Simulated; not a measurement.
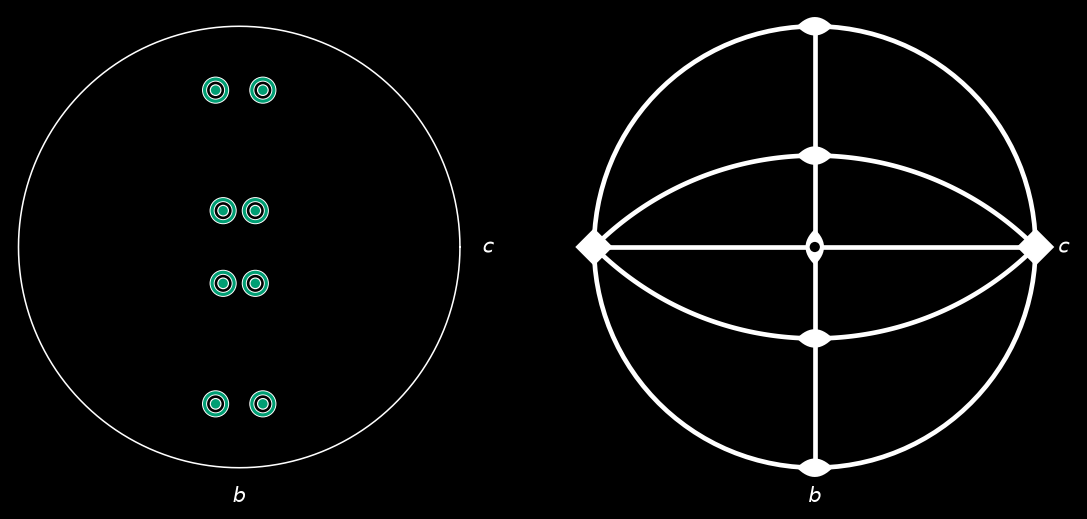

Stereographic projection: filled dots lie in the upper hemisphere, open rings in the lower; heavy lines are mirror planes (a heavy rim: a mirror in the plane of the page); lens, triangle, square and hexagon are 2-, 3-, 4- and 6-fold axes, a lens in an open square is −4, a triangle in an open hexagon −6; thin dashed diameters join the ends of axes that lie in the page; a small open circle marks inversion. The a axis points at the viewer. Left: one general form; right: the symmetry elements. Computed from the symmetry operations of a computed or model structure of composition Cu4O3.

Name the crystal class.

Answer. 4/mmm (D4h), order 16, tetragonal system: one fourfold axis, four twofold axes, five mirror planes, an inversion centre.

Can such a crystal be piezoelectric, pyroelectric or chiral?

Answer. It is centrosymmetric, so neither piezoelectric nor pyroelectric; it is not chiral.

The r2SCAN single point behind this (14 atoms in its input) was stopped at its time limit after 8.1 min of wall time on 2 threads of Arm Neoverse V1, with a peak memory of 2 GiB. The host was shared with other jobs. The program was a development build.
